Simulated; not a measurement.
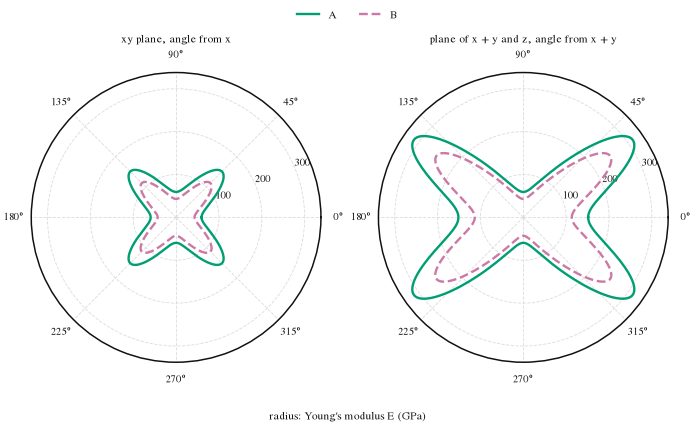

The figure compares two calculations of the directional Young's modulus. The first is for ScAl, space group Pm-3m (No. 221).

The given structure:
```
CELL_PARAMETERS angstrom
3.25267 0.00000 0.00000
0.00000 3.25267 0.00000
0.00000 0.00000 3.25267
ATOMIC_POSITIONS crystal
Sc 0.50000 0.50000 0.50000
Al 0.00000 0.00000 0.00000
```

Computed with an electronic-structure code: elastic stress-strain coefficients at zero temperature from small strains of the given cell, Voigt order xx yy zz yz xz xy, Cartesian axes of the cell vectors; plane waves with PAW datasets, Γ-centred k mesh. Level: LDA, no spin polarisation.

wave cutoff 420 eV; k mesh 14×14×14; occupations Fermi–Dirac; smearing width 0.15 eV; ions relaxed; strain amplitude 0.005.

In the second, the cell is compressed by 7.8 % in volume, to 15.86 Å³/atom.

Which of A and B is the second calculation, and what did the change do?

Answer. A. The bulk modulus rises from 105.2 to 140.9 GPa (+34 %), the shear modulus rises from 52.3 to 66.9 GPa (+28 %), the least Young's modulus over all directions rises from 43.0 to 59.3 GPa (+38 %) and the largest rises from 248.3 to 312.8 GPa (+26 %). The shift of the bulk modulus amounts to a pressure derivative K′ = −d ln K/d ln V of 3.59.

For both, limits of the calculation: metal sensitive to the k mesh.

Time and hardware: of two timed runs behind this (LDA elastic-constant; inputs of 2 atoms), the shorter needed 78 s of wall time and the longer 86 s, on one thread of AMD EPYC (Zen 3). Launch command: `dft run input.yaml --threads 1 --pin off --max-ram 3072MiB --backend cpu --events-out ev --progress --plain --runs-dir out`. The hosts were shared, and the program was a development build.
